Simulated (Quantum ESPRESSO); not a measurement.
# Geometry relaxation of HfRu (part 2 of 2)

Continued. System: HfRu (P4/mmm, 2 atoms in the cell). Method: Kohn-Sham DFT of a periodic cell, PBEsol, SSSP 1.3 efficiency PBE, no spin polarisation (Quantum ESPRESSO 7.5); cutoff 816.34 eV, 8×8×8 k-mesh, fermi-dirac of 0.05 eV. The structure derives from an entry of the Crystallography Open Database.

Geometry of the input (Å; fractional positions):
```
3.2330  0.0000  0.0000
0.0000  3.2330  0.0000
0.0000  0.0000  3.1037
Hf 0.0000  0.0000  0.0000
Ru 0.5000  0.5000  0.5000
```

Output, continued
```
   -52.4365 -41.3136 -22.4314 -22.3514 -22.3131 -10.2867  -9.9475  -9.9302
    14.9301  16.2456  16.6883  17.9979  18.3574  18.8722  20.4359  21.4670
    22.6214  22.8688  25.2506  26.5031  33.8928

          k = 0.0000 0.3750 0.2604 (  1715 PWs)   bands (ev):

   -52.4332 -41.3034 -22.4322 -22.3645 -22.3460 -10.2500 -10.1288  -9.9100
    15.0426  15.8718  17.4098  17.6576  18.0744  18.6632  21.0452  21.8721
    22.8895  23.7291  25.8312  27.1159  31.9131

          k = 0.0000 0.3750 0.3906 (  1711 PWs)   bands (ev):

   -52.4298 -41.2932 -22.4331 -22.4155 -22.3405 -10.3097 -10.2077  -9.8897
    14.9858  15.4079  17.0119  17.3682  18.8502  19.5873  21.5817  22.4902
    22.7645  24.8244  26.1516  27.1026  31.1592

          k = 0.0000 0.3750-0.5208 (  1708 PWs)   bands (ev):

   -52.4284 -41.2890 -22.4370 -22.4330 -22.3383 -10.3801 -10.1931  -9.8812
    14.9976  15.1467  16.9783  16.9958  19.2598  20.8280  21.2404  22.4980
    22.9007  25.4155  26.0943  27.1054  31.0636

          k = 0.0000-0.5000 0.0000 (  1740 PWs)   bands (ev):

   -52.4370 -41.3159 -22.4424 -22.3516 -22.2899 -10.3622  -9.9384  -9.8692
    15.8234  16.1842  16.7653  18.3604  18.6176  19.1452  19.4047  21.3098
    21.6433  22.1733  24.7075  26.3810  34.9495

          k = 0.0000-0.5000 0.1302 (  1716 PWs)   bands (ev):

   -52.4356 -41.3116 -22.4431 -22.3495 -22.3119 -10.3441  -9.9449  -9.9292
    15.8002  16.1419  16.9245  18.0818  18.3428  18.6824  20.1604  20.9735
    22.5990  22.6895  24.9517  26.4748  34.1906

          k = 0.0000-0.5000 0.2604 (  1702 PWs)   bands (ev):

   -52.4323 -41.3012 -22.4449 -22.3646 -22.3442 -10.3004 -10.1231  -9.9067
    15.4309  15.6524  17.4894  17.6936  17.8982  19.2114  20.7295  21.6426
    23.1454  24.2266  25.4602  26.6503  32.1488

          k = 0.0000-0.5000 0.3906 (  1714 PWs)   bands (ev):

   -52.4290 -41.2907 -22.4468 -22.4169 -22.3390 -10.2955 -10.2568  -9.8842
    14.9977  15.1481  16.9761  17.0269  19.3955  20.7337  20.8013  22.7725
    23.0035  25.6935  25.8901  26.7085  30.9352

          k = 0.0000-0.5000-0.5208 (  1716 PWs)   bands (ev):

   -52.4277 -41.2864 -22.4476 -22.4384 -22.3368 -10.3653 -10.2387  -9.8748
    14.8285  14.9497  16.7805  16.7960  20.2887  21.3025  21.7270  21.7542
    23.4534  26.0518  26.3348  26.7844  30.8653

          k = 0.1250 0.1250 0.0000 (  1729 PWs)   bands (ev):

   -52.4414 -41.3250 -22.3780 -22.3720 -22.2983 -10.0135  -9.9886  -9.8731
    12.8470  15.4059  15.4551  18.2507  18.4529  18.9848  21.7155  22.6572
    23.8101  24.4009  26.1712  28.5017  29.9365

          k = 0.1250 0.1250 0.1302 (  1734 PWs)   bands (ev):

   -52.4399 -41.3212 -22.3752 -22.3706 -22.3178 -10.0084  -9.9857  -9.9561
    13.1918  15.6014  15.7073  18.0854  18.3392  18.9706  21.9928  22.4353
    22.9507  24.7617  25.0445  30.2383  30.3376

          k = 0.1250 0.1250 0.2604 (  1724 PWs)   bands (ev):

   -52.4364 -41.3120 -22.3700 -22.3684 -22.3616 -10.1652  -9.9819  -9.9789
    14.0964  16.0093  16.3982  17.8856  18.0830  18.7215  21.8181  22.4035
    22.6130  23.0820  25.1552  28.9574  31.5697

          k = 0.1250 0.1250 0.3906 (  1721 PWs)   bands (ev):

   -52.4329 -41.3027 -22.4119 -22.3628 -22.3615 -10.3603  -9.9720  -9.9624
    15.2000  16.5576  16.7119  17.8185  18.0265  18.5209  21.0523  21.9938
    22.0368  23.2397  25.1456  27.7024  32.8478

          k = 0.1250 0.1250-0.5208 (  1724 PWs)   bands (ev):

   -52.4314 -41.2989 -22.4309 -22.3614 -22.3587 -10.4394  -9.9692  -9.9541
    15.9521  16.3503  16.8919  17.6580  18.2947  18.6076  20.6780  21.6030
    21.6215  23.6727  25.0357  27.5966  33.3880

          k = 0.1250 0.2500 0.0000 (  1723 PWs)   bands (ev):

   -52.4393 -41.3201 -22.4043 -22.3710 -22.2943 -10.1491  -9.9931  -9.8691
    13.7251  15.7930  16.0869  18.1860  18.2964  19.1187  21.1332  22.2315
    22.8228  23.4369  25.8436  27.2268  31.7551

          k = 0.1250 0.2500 0.1302 (  1726 PWs)   bands (ev):

   -52.4378 -41.3161 -22.4029 -22.3690 -22.3146 -10.1393  -9.9873  -9.9506
    14.0254  16.0445  16.2353  17.9136  18.1552  18.8180  21.4906  22.2672
    22.8031  23.4440  25.0167  28.5823  31.7317

          k = 0.1250 0.2500 0.2604 (  1715 PWs)   bands (ev):

   -52.4344 -41.3064 -22.4000 -22.3645 -22.3626 -10.1543 -10.1051  -9.9723
    14.7281  16.2347  16.9757  17.5187  17.9709  18.1645  22.1559  22.2252
    22.5845  23.3036  24.9478  29.6610  30.9164

          k = 0.1250 0.2500 0.3906 (  1723 PWs)   bands (ev):

   -52.4310 -41.2967 -22.4132 -22.3960 -22.3582 -10.3344 -10.0891  -9.9560
    15.3481  16.1625  17.3046  17.3855  17.9374  18.4949  21.6467  22.0222
    22.5393  24.1334  25.3399  28.5284  31.5069

          k = 0.1250 0.2500-0.5208 (  1728 PWs)   bands (ev):

   -52.4295 -41.2927 -22.4328 -22.3953 -22.3559 -10.4097 -10.0804  -9.9488
    15.6509  15.9221  17.2653  17.3404  18.0376  19.2050  21.3127  21.9002
    22.0879  25.0751  25.5875  27.7514  32.0672

          k = 0.1250 0.3750 0.0000 (  1717 PWs)   bands (ev):

   -52.4371 -41.3153 -22.4324 -22.3680 -22.2902 -10.2897  -9.9886  -9.8650
    14.8846  16.2040  16.6870  18.2082  18.2967  19.0120  20.3098  21.2671
    22.5665  22.9926  25.2728  26.4349  33.4625

          k = 0.1250 0.3750 0.1302 (  1722 PWs)   bands (ev):

   -52.4357 -41.3111 -22.4321 -22.3657 -22.3115 -10.2759  -9.9819  -9.9428
    15.0876  16.5414  16.5721  17.8278  18.2002  18.5794  20.8571  21.5908
    22.3508  23.4453  25.0743  27.2056  33.0118

          k = 0.1250 0.3750 0.2604 (  1718 PWs)   bands (ev):

   -52.4324 -41.3009 -22.4313 -22.3632 -22.3595 -10.2433 -10.1275  -9.9632
    15.3393  16.1550  17.3350  17.4588  17.8997  18.4167  21.3827  22.0572
    22.6293  24.2902  25.1215  28.2239  31.7424

          k = 0.1250 0.3750 0.3906 (  1716 PWs)   bands (ev):

   -52.4290 -41.2908 -22.4307 -22.4135 -22.3542 -10.3085 -10.2077  -9.9451
    15.3109  15.6810  16.9952  17.2638  18.7779  19.2396  21.5148  22.2618
    23.0282  25.3551  25.5823  28.3041  31.0342

          k = 0.1250 0.3750-0.5208 (  1716 PWs)   bands (ev):

   -52.4276 -41.2865 -22.4347 -22.4303 -22.3518 -10.3801 -10.1948  -9.9374
    15.2884  15.4472  16.9641  16.9703  19.1460  20.4207  21.2457  21.9040
    23.1793  26.0905  26.2928  27.6665  30.9972

          k = 0.1250-0.5000 0.0000 (  1720 PWs)   bands (ev):

   -52.4362 -41.3133 -22.4441 -22.3668 -22.2885 -10.3470  -9.9867  -9.8633
    15.7315  16.0989  16.9399  18.2854  18.3716  18.8589  19.9328  20.8707
    22.2555  22.9409  24.9775  26.4582  33.9730

          k = 0.1250-0.5000 0.1302 (  1710 PWs)   bands (ev):

   -52.4348 -41.3090 -22.4441 -22.3644 -22.3102 -10.3315  -9.9801  -9.9390
    15.8330  16.2877  16.8373  17.7268  18.4358  18.6132  20.5748  20.9951
    21.9914  23.9332  25.0886  26.6711  33.4664

          k = 0.1250-0.5000 0.2604 (  1708 PWs)   bands (ev):

   -52.4315 -41.2987 -22.4443 -22.3634 -22.3575 -10.2942 -10.1221  -9.9592
    15.6587  15.9376  17.3569  17.3693  17.9923  19.1079  20.7865  21.9458
    22.4143  25.2997  25.3305  27.1176  32.1457

          k = 0.1250-0.5000 0.3906 (  1710 PWs)   bands (ev):

   -52.4282 -41.2883 -22.4445 -22.4142 -22.3526 -10.2970 -10.2569  -9.9405
    15.2973  15.4564  16.9676  17.0000  19.2653  20.3610  20.7110  22.2673
    23.2803  25.7805  26.4967  27.3517  30.9870

          k = 0.1250-0.5000-0.5208 (  1708 PWs)   bands (ev):

   -52.4269 -41.2840 -22.4447 -22.4355 -22.3502 -10.3679 -10.2415  -9.9327
    15.1474  15.2688  16.7913  16.8007  20.3042  21.0773  21.1236  21.2912
    23.6963  26.8052  26.8431  27.0399  30.6422

          k = 0.2500 0.2500 0.0000 (  1717 PWs)   bands (ev):

   -52.4372 -41.3147 -22.4095 -22.3974 -22.2905 -10.1525 -10.1036  -9.8607
    14.3222  15.9088  16.8005  17.9207  18.1440  18.8854  21.4238  21.4962
    22.5404  23.4679  26.1271  27.8068  30.8718

          k = 0.2500 0.2500 0.1302 (  1724 PWs)   bands (ev):

   -52.4358 -41.3106 -22.4062 -22.3967 -22.3113 -10.1392 -10.1016  -9.9421
    14.6646  16.2536  16.8545  17.7940  17.8299  18.2742  21.7467  22.2639
    22.5224  23.6297  24.7890  29.4777  30.7303

          k = 0.2500 0.2500 0.2604 (  1714 PWs)   bands (ev):

   -52.4324 -41.3007 -22.3983 -22.3950 -22.3610 -10.1359 -10.1050 -10.0970
    15.4695  16.9797  17.0859  17.3490  17.3994  17.5256  22.3096  22.3582
    23.5007  23.6898  23.9508  30.5988  31.7273

          k = 0.2500 0.2500 0.3906 (  1721 PWs)   bands (ev):

   -52.4290 -41.2908 -22.4106 -22.3932 -22.3904 -10.3199 -10.0924 -10.0740
    15.9132  16.5789  17.0907  17.3032  17.5909  18.3081  21.8213  22.0598
    22.9868  24.9128  25.2914  29.9611  30.9393

          k = 0.2500 0.2500-0.5208 (  1724 PWs)   bands (ev):

   -52.4276 -41.2867 -22.4309 -22.3926 -22.3871 -10.3949 -10.0905 -10.0606
    15.9158  16.3067  17.1325  17.2201  17.9412  19.1201  21.3328  21.5933
    22.8611  25.7905  26.5877  28.3490  31.7440

          k = 0.2500 0.3750 0.0000 (  1725 PWs)   bands (ev):

   -52.4352 -41.3092 -22.4357 -22.4026 -22.2868 -10.2596 -10.1072  -9.8524
    14.9583  15.8556  17.5448  17.7682  18.3768  18.5432  20.9438  21.3740
    22.6089  23.9661  25.8821  26.9412  31.6198

          k = 0.2500 0.3750 0.1302 (  1713 PWs)   bands (ev):

   -52.4338 -41.3051 -22.4337 -22.4001 -22.3078 -10.2501 -10.1027  -9.9327
    15.2914  16.1869  17.3667  17.6161  18.0001  18.3244  21.3688  21.7509
    22.3960  24.3912  25.1108  28.1717  31.5141

          k = 0.2500 0.3750 0.2604 (  1716 PWs)   bands (ev):

   -52.4304 -41.2950 -22.4294 -22.3939 -22.3582 -10.2281 -10.1247 -10.0881
    15.9656  16.7161  17.1436  17.3050  17.6033  18.1041  21.5944  22.0554
    22.9725  24.6590  25.3307  29.5611  31.2399

          k = 0.2500 0.3750 0.3906 (  1720 PWs)   bands (ev):

   -52.4271 -41.2848 -22.4253 -22.4085 -22.3871 -10.3062 -10.2073 -10.0766
    16.0520  16.3865  16.9975  17.2446  18.4041  18.5719  21.3635  21.7808
    23.8887  25.2640  26.4211  29.9725  30.6733

          k = 0.2500 0.3750-0.5208 (  1716 PWs)   bands (ev):

   -52.4257 -41.2806 -22.4291 -22.4237 -22.3844 -10.3802 -10.1992 -10.0707
    15.9497  16.2152  17.0131  17.0525  18.6944  19.6085  21.0903  21.3052
    24.0103  26.1548  27.8040  28.6971  30.6447

          k = 0.2500-0.5000 0.0000 (  1704 PWs)   bands (ev):

   -52.4343 -41.3070 -22.4481 -22.4031 -22.2852 -10.3104 -10.1013  -9.8489
    15.3443  15.6514  17.7942  17.8508  18.0221  19.1094  20.6154  21.2033
    22.6783  24.3747  25.5528  26.5819  31.9437

          k = 0.2500-0.5000 0.1302 (  1710 PWs)   bands (ev):

   -52.4329 -41.3028 -22.4466 -22.4001 -22.3063 -10.3013 -10.0973  -9.9284
    15.6175  15.9724  17.4002  17.5881  18.0547  19.0361  20.7396  21.6362
    22.1440  25.3083  25.3657  27.0982  31.9827

          k = 0.2500-0.5000 0.2604 (  1714 PWs)   bands (ev):

   -52.4296 -41.2926 -22.4428 -22.3929 -22.3569 -10.2793 -10.1231 -10.0803
    15.9999  16.4908  17.1636  17.2944  17.8721  18.9524  20.7356  21.8712
    22.8048  25.3158  26.7473  27.8434  32.3103

          k = 0.2500-0.5000 0.3906 (  1714 PWs)   bands (ev):

   -52.4263 -41.2824 -22.4391 -22.4078 -22.3851 -10.3007 -10.2574 -10.0741
    15.9930  16.2745  17.0324  17.0431  18.8089  19.4696  20.5981  21.6507
    24.0938  25.8230  27.9342  28.2463  30.7013

          k = 0.2500-0.5000-0.5208 (  1720 PWs)   bands (ev):

   -52.4249 -41.2781 -22.4375 -22.4283 -22.3823 -10.3742 -10.2484 -10.0699
    15.9476  16.1656  16.8542  16.8662  19.8506  19.9883  20.3395  21.1869
    24.4540  26.8516  28.3658  28.4730  29.9496

          k = 0.3750 0.3750 0.0000 (  1710 PWs)   bands (ev):

   -52.4332 -41.3032 -22.4410 -22.4349 -22.2833 -10.2382 -10.2141  -9.8397
    14.9306  15.4301  17.4262  17.7654  18.6804  19.3343  21.2432  22.1449
    22.1961  25.0220  26.1929  26.7694  30.8752

          k = 0.3750 0.3750 0.1302 (  1701 PWs)   bands (ev):

   -52.4318 -41.2990 -22.4373 -22.4325 -22.3040 -10.2319 -10.2134  -9.9221
    15.2966  15.7540  17.3408  17.5507  18.6081  18.9960  21.3007  21.9364
    22.5261  25.3988  25.5210  28.1591  30.7826

          k = 0.3750 0.3750 0.2604 (  1715 PWs)   bands (ev):

   -52.4285 -41.2890 -22.4283 -22.4267 -22.3537 -10.2172 -10.2118 -10.1158
    16.1165  16.5580  17.1799  17.3672  18.2112  18.3561  21.3846  21.4577
    23.6285  25.1115  26.4641  29.9085  30.5068

          k = 0.3750 0.3750 0.3906 (  1719 PWs)   bands (ev):

   -52.4252 -41.2789 -22.4208 -22.4193 -22.4030 -10.3047 -10.2102 -10.2008
    16.4065  17.0722  17.1091  17.8488  17.9578  18.1953  20.9987  21.3012
    25.1589  25.2962  27.3388  29.6874  31.2762

          k = 0.3750 0.3750-0.5208 (  1718 PWs)   bands (ev):

   -52.4238 -41.2747 -22.4235 -22.4183 -22.4156 -10.3804 -10.2095 -10.1948
    16.4935  16.7780  17.1388  17.7185  18.1288  19.0604  20.8615  20.8849
    25.2089  26.3557  28.6316  29.2216  29.4008

          k = 0.3750-0.5000 0.0000 (  1704 PWs)   bands (ev):

   -52.4324 -41.3007 -22.4523 -22.4392 -22.2819 -10.2738 -10.2131  -9.8345
    14.9463  15.2020  17.4020  17.4363  19.1365  20.5489  20.5657  22.2738
    22.3366  25.6822  26.0517  26.4993  30.6661

          k = 0.3750-0.5000 0.1302 (  1700 PWs)   bands (ev):

   -52.4310 -41.2965 -22.4491 -22.4355 -22.3024 -10.2711 -10.2119  -9.9176
    15.2897  15.5468  17.3112  17.3276  19.0107  20.1410  20.6071  21.8082
    22.6928  25.7625  26.4516  27.3034  30.6519

          k = 0.3750-0.5000 0.2604 (  1714 PWs)   bands (ev):

   -52.4277 -41.2865 -22.4413 -22.4268 -22.3518 -10.2645 -10.2094 -10.1130
    16.0549  16.4330  17.1960  17.2233  18.5408  19.3173  20.5705  21.3536
    23.7469  25.7566  27.8918  28.2526  30.8369

          k = 0.3750-0.5000 0.3906 (  1722 PWs)   bands (ev):

   -52.4244 -41.2765 -22.4336 -22.4180 -22.4008 -10.3042 -10.2580 -10.2046
    16.5843  16.8741  17.2162  17.7737  18.1695  18.7893  20.4589  21.1059
    25.2874  26.0486  28.6217  28.7758  29.4453

          k = 0.3750-0.5000-0.5208 (  1724 PWs)   bands (ev):

   -52.4230 -41.2723 -22.4304 -22.4212 -22.4142 -10.3805 -10.2553 -10.2037
    16.7930  17.0138  17.0819  17.4084  18.7627  18.9893  20.3604  20.8177
    25.7257  26.8952  28.1429  29.6855  29.7715

          k =-0.5000-0.5000 0.0000 (  1692 PWs)   bands (ev):

   -52.4316 -41.2981 -22.4540 -22.4540 -22.2805 -10.2587 -10.2587  -9.8285
    14.7929  15.0259  17.2315  17.2315  20.1473  20.7111  21.4189  21.4189
    22.7492  26.2418  26.2418  26.3497  30.3302

          k =-0.5000-0.5000 0.1302 (  1704 PWs)   bands (ev):

   -52.4302 -41.2940 -22.4501 -22.4501 -22.3008 -10.2586 -10.2586  -9.9131
    15.1563  15.3817  17.1719  17.1719  20.1625  20.7603  20.8063  20.8063
    23.0628  26.3920  26.9440  26.9440  30.0850

          k =-0.5000-0.5000 0.2604 (  1720 PWs)   bands (ev):

   -52.4269 -41.2840 -22.4407 -22.4407 -22.3497 -10.2584 -10.2584 -10.1125
    16.0456  16.3721  17.0738  17.0738  19.6546  19.6546  20.1996  20.8395
    24.0566  26.4963  28.3897  28.3897  29.5182

          k =-0.5000-0.5000 0.3906 (  1720 PWs)   bands (ev):

   -52.4236 -41.2740 -22.4313 -22.4313 -22.3982 -10.3052 -10.2582 -10.2582
    16.9426  17.0801  17.0801  17.7105  18.6576  18.6576  20.2370  20.7457
    25.7473  26.6039  28.2719  29.0853  29.8574

          k =-0.5000-0.5000-0.5208 (  1704 PWs)   bands (ev):

   -52.4222 -41.2699 -22.4274 -22.4274 -22.4182 -10.3832 -10.2582 -10.2582
    17.1563  17.1563  17.3126  18.2164  18.2164  18.5403  20.2527  20.5013
    26.6495  26.9848  27.4572  29.7529  30.3976

     the Fermi energy is    20.3325 ev

!    total energy              =    -301.08478744 Ry
     estimated scf accuracy    <          5.5E-11 Ry
     smearing contrib. (-TS)   =      -0.00049779 Ry
     internal energy E=F+TS    =    -301.08428965 Ry

     The total energy is F=E-TS. E is the sum of the following terms:
     one-electron contribution =     -58.41937607 Ry
     hartree contribution      =      44.82179723 Ry
     xc contribution           =     -48.09639135 Ry
     ewald contribution        =    -239.39031946 Ry

     convergence has been achieved in  10 iterations

     Forces acting on atoms (cartesian axes, Ry/au):

     atom    1 type  1   force =     0.00000000    0.00000000    0.00000000
     atom    2 type  2   force =     0.00000000    0.00000000    0.00000000

     Total force =     0.000000     Total SCF correction =     0.000000

     Computing stress (Cartesian axis) and pressure

          total   stress  (Ry/bohr**3)                   (kbar)     P=       42.34
   0.00002572   0.00000000   0.00000000            3.78        0.00        0.00
   0.00000000   0.00002572   0.00000000            0.00        3.78        0.00
   0.00000000   0.00000000   0.00081202            0.00        0.00      119.45

     BFGS Geometry Optimization
     Energy error            =      0.0E+00 Ry
     Gradient error          =      0.0E+00 Ry/Bohr

     bfgs converged in   1 scf cycles and   0 bfgs steps
     (criteria: energy <  1.0E-05 Ry, force <  4.0E-04 Ry/Bohr)

     End of BFGS Geometry Optimization

     Final energy             =    -301.0847874382 Ry
Begin final coordinates

ATOMIC_POSITIONS (alat)
Hf               0.0000000000        0.0000000000        0.0000000000
Ru               0.5000000000        0.5000000000        0.4800000000
End final coordinates

=------------------------------------------------------------------------------=
   JOB DONE.
=------------------------------------------------------------------------------=
```

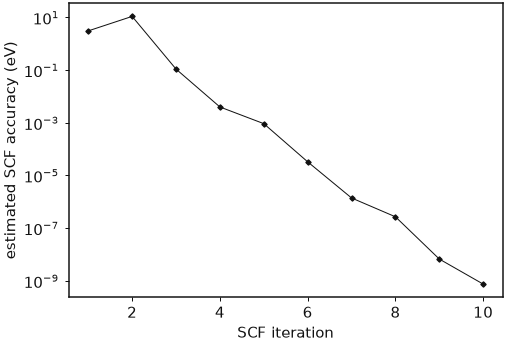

Fig. 1: Convergence of the self-consistent field: estimated SCF accuracy against the iteration. The field takes 10 iterations in all.

Key numbers

```tsv
quantity	value
outcome	converged
space group (tolerance 0.01 Å)	P4/mmm (123)
electrons treated	28
free energy	−4096.4672 eV
Fermi energy	20.332 eV
gap on the k-point mesh	none (metallic)
pressure	4.23 GPa
final volume	32.44 Å³
largest force (length of the vector)	under 0.001 eV/Å
wall time	36 s (CPU time 72 s)
peak memory	0.16 GiB
```

Notes

Further notes kept with the run: potentials made for another functional. Points of doubt noted for this run: potentials made for another functional. Spin–orbit coupling is left out, which matters for Hf.

Hardware used: 2 MPI ranks of AMD EPYC (Zen 3). The host was shared with other jobs.
